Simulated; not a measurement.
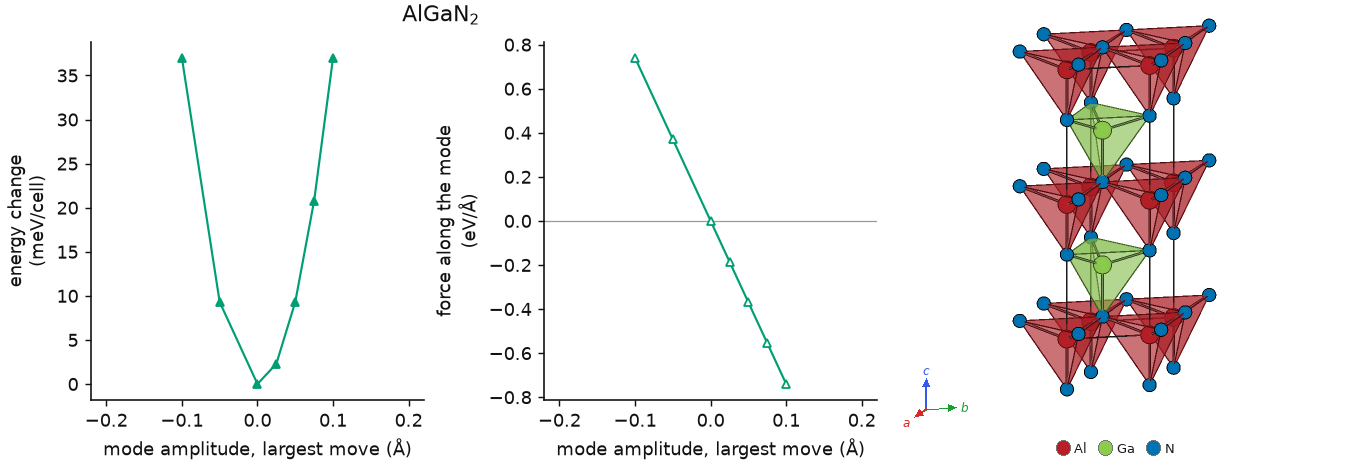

The figure shows the energy change and force along the mode against mode amplitude for AlGaN₂, space group P3m1 (No. 156). The cell is drawn beside the plot.

The given structure:
```
CELL_PARAMETERS angstrom
3.11940 0.00000 0.00000
-1.55970 2.70148 0.00000
0.00000 0.00000 10.10419
ATOMIC_POSITIONS crystal
Al 0.00000 0.00000 0.49976
Al 0.00000 0.00000 0.99976
Ga 0.66667 0.33333 0.24860
Ga 0.66667 0.33333 0.74860
N 0.66667 0.33333 0.05642
N 0.66667 0.33333 0.55642
N 0.00000 0.00000 0.31342
N 0.00000 0.00000 0.81342
```

Displacement pattern for amplitude 1 (x, y, z for each atom, in the order of the cell):
| atom | x | y | z |
| --- | --- | --- | --- |
| Al1 | −0.09 | −0.09 | 0.00 |
| Al2 | 0.09 | 0.09 | 0.00 |
| Ga3 | −0.71 | −0.71 | 0.00 |
| Ga4 | 0.71 | 0.71 | 0.00 |
| N5 | 0.03 | 0.03 | 0.00 |
| N6 | −0.03 | −0.03 | 0.00 |
| N7 | −0.64 | −0.64 | 0.00 |
| N8 | 0.64 | 0.64 | 0.00 |

Method: a normal mode of the cell frozen into a crystal at growing amplitude, by plane-wave density functional theory with PAW datasets, free energies less that of the undisturbed cell; scalar-relativistic. Level: LDA, no spin polarisation.

- wave cutoff: 420 eV
- k mesh: 12×12×4
- occupations: Gaussian
- smearing width: 0.05 eV
- k shift: (0, 0, 0) (mesh steps)
- start: relaxed

The points at mode amplitude −0.15, −0.05, 0.1 and 0.2 follow from computed ones by symmetry.

The points at mode amplitude −0.200 Å, −0.150 Å, 0.125 Å, 0.150 Å, 0.175 Å and 0.200 Å are left out of the plot. What values does the calculation give there?

| mode amplitude, largest move (Å) | energy change (meV/cell) | force along the mode (eV/Å) |
| --- | --- | --- |
| −0.200 | 148.1 | 1.48 |
| −0.150 | 83.3 | 1.11 |
| 0.125 | 57.8 | −0.93 |
| 0.150 | 83.3 | −1.11 |
| 0.175 | 113.4 | −1.30 |
| 0.200 | 148.1 | −1.48 |

Timing: 9 of the runs behind this (LDA single point; inputs of 8 atoms) took 18 to 85 s of wall time each (median 63 s), on 2 threads of Intel Xeon at 2.5 GHz (Skylake/Cascade Lake). Launch command: `dft run input.yaml --threads 2 --pin off --max-ram 5120MiB --backend cpu --events-out ev --progress --plain --runs-dir out`. The hosts were shared with other jobs. The program was a development build.
